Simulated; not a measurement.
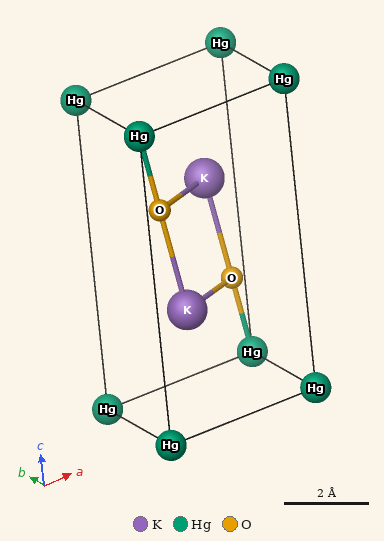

An orthographic ball-and-stick view of the structure, slightly off an axis. The lines enclose the simulation cell; boundary atoms appear with their images.

```yaml
crystal:
  lattice:
    - [0.00000, 3.89572, 0.00000]
    - [3.89572, 0.00000, 0.00000]
    - [1.94786, 1.94786, -6.88297]
  atoms:
    - { symbol: K, position: [0.33100, 0.33100, 0.33800] }
    - { symbol: K, position: [0.66900, 0.66900, 0.66200] }
    - { symbol: Hg, position: [0.00000, 0.00000, 0.00000] }
    - { symbol: O, position: [0.14100, 0.14100, 0.71800] }
    - { symbol: O, position: [0.85900, 0.85900, 0.28200] }
```

The calculation used DFT, PAW plane waves, PBE, with 420 eV cutoff, k-point mesh 7×7×7, Gaussian smearing of 0.051 eV, no spin polarisation.

What does a Bader analysis give?

K +0.81 e; Hg +0.62 e; O -1.12 e.

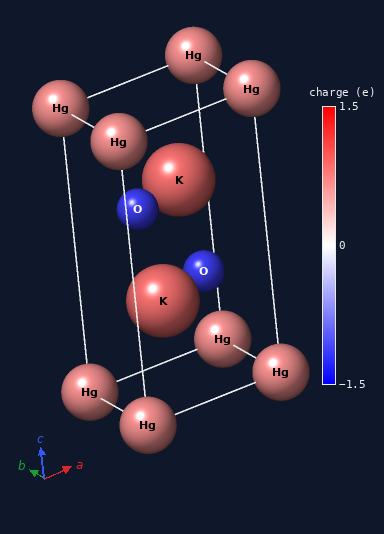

The atoms coloured by those charges.

The model is a structure as deposited in the Crystallography Open Database, scaled to 97.5 % of the listed volume; its atoms and cell weren't optimised. A calculation with the program used it as input.

At this level of theory the cell isn't at rest (forces up to 0.8 eV/Å), so its distances can differ from those at equilibrium, the more so the softer the solid.

Timing: the run behind this (5 atoms in its input) took 31 s of wall time on one thread (processor not recorded). The program was a development build.
